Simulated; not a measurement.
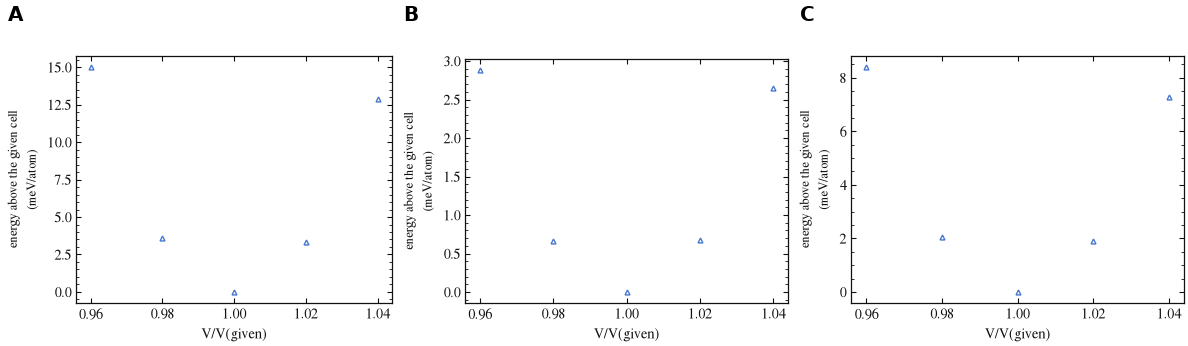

Each panel shows the energy above the given cell against V/V(given) for one of these solids: As₂Ru, Pnnm (No. 58), 16.4 Å³/atom; LiF, Fm-3m (No. 225), 8.6 Å³/atom; ZnO, P6_3mc (No. 186), 12.1 Å³/atom.

Calculation: plane-wave density functional theory, PAW datasets, Gaussian smearing 0.05 eV: equation of state, the given zero-pressure cell scaled in volume with shape and atoms relaxed (as far as symmetry leaves them free). Level: RPBE with D4, no spin polarisation. The state reached is without moments.

Match the panels to the solids.

Answer. A is As₂Ru (energy above the given cell from 0.00 meV/atom to 15.01 meV/atom); B is LiF (energy above the given cell from 0.00 meV/atom to 2.88 meV/atom); C is ZnO (energy above the given cell from 0.00 meV/atom to 8.40 meV/atom).

For As₂Ru, limits of the calculation: a gap on the mesh alone may be smaller or close between its points.

Timing: 15 of the runs behind this (inputs of 2 to 6 atoms) took 0.48 to 17 s of wall time each (median 3.1 s), on 4 threads of Arm Neoverse V1 or Arm Neoverse V2. The hosts were shared, and the program was a development build.
